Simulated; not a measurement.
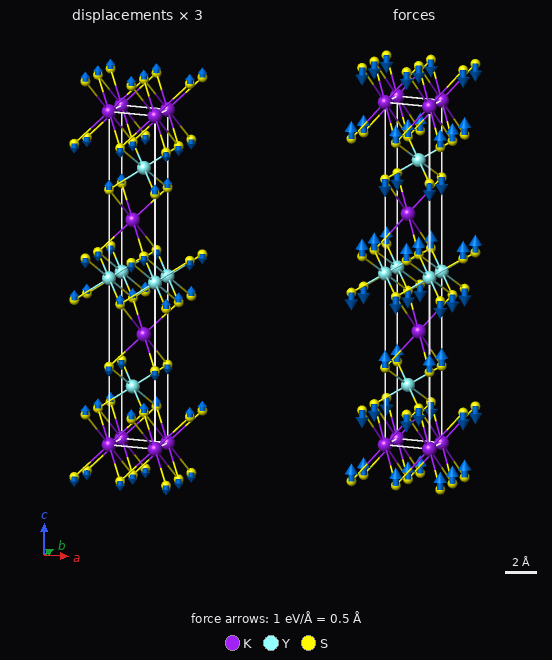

Left: solid KYS$_{2}$ (set up in R-3m) in its unrelaxed database cell, with blue arrows for the displacements applied to it (without the part that the change of the cell carries along). Right: the displaced structure with the computed forces. Besides, the cell is strained by +2.8 % along c and −3.2 % across it (volume −3.7 %). A ball-and-stick model of the conventional cell (3 times the calculation's cell), seen slightly off an axis. Lengths and directions refer to the drawn axes.

These are results of DFT PBE, scalar-relativistic, plane waves, PAW, not measurements. (plane-wave cutoff 420 eV; k-point mesh 9 × 9 × 9; occupations gaussian; smearing width 0.02 eV; no spin polarisation)

Describe the distortion and the response.

Answer. The S atoms are displaced by 0.22 Å relative to the cell. No relaxation follows. Among the bonded contacts that change: S–Y 2.755 → 2.599 Å, K–S 3.174 → 3.319 Å. The space group stays R-3m (No. 166). Energy change: +164 meV per atom. The pressure goes from 1.2 to 9.2 GPa. The principal stresses (compression positive) are 5.9 GPa along c and 10.9 GPa across it. The largest forces, 2.4 eV/Å, act on 2 S atoms of the calculation's cell. The forces point straight back along the displacements (cosine −1.00). The gap on the k-mesh: 2.34 eV before, 2.40 eV after.

Of two timed runs behind this (PBE single point; inputs of 4 atoms), the shorter took 8.4 s of wall time and the longer 10 s, on one thread (processor not recorded). The program was a development build.
